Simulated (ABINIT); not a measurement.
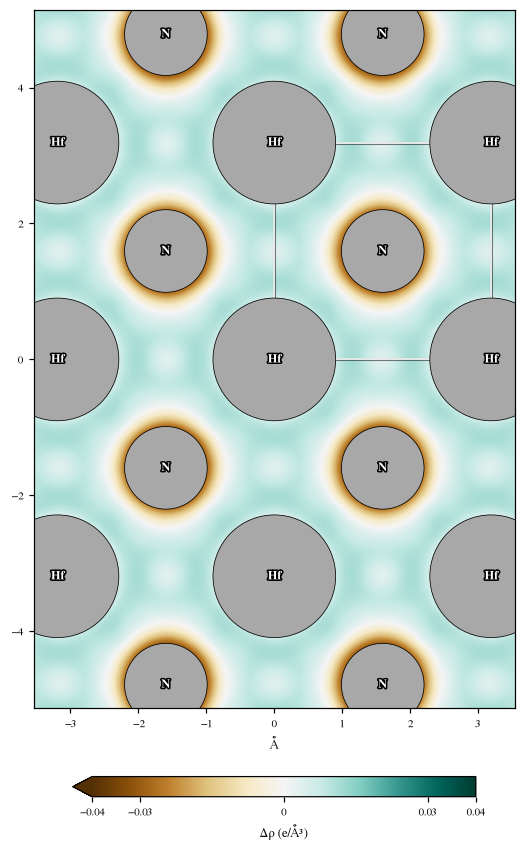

HfN. Difference of the valence pseudo-densities of two functionals at the same geometry, on the (110) plane of the calculation cell: PBEsol less HCTH407.

Both computed with ABINIT (plane waves, PAW), on the same k-point mesh. Grey discs cover the atomic cores.

```
CELL_PARAMETERS angstrom
0.00000 2.25600 2.25600
2.25600 0.00000 2.25600
2.25600 2.25600 0.00000
ATOMIC_POSITIONS crystal
Hf 0.00000 0.00000 0.00000
N 0.50000 0.50000 0.50000
```

**What does the difference map show?**

Against HCTH407, PBEsol gives more density around Hf (+0.010 e/Å³ on average at 1.2 Å from the nucleus), less density around N (−0.010 e/Å³ on average at 0.8 Å from the nucleus) and a change of +0.011 e/Å³ at the midpoint of Hf–N.

Run times: of two timed runs behind this (inputs of 2 atoms), the shorter took 4.7 min of wall time and the longer 5.4 min, on one thread of Arm Neoverse V1. The hosts were shared, so the times are rough.
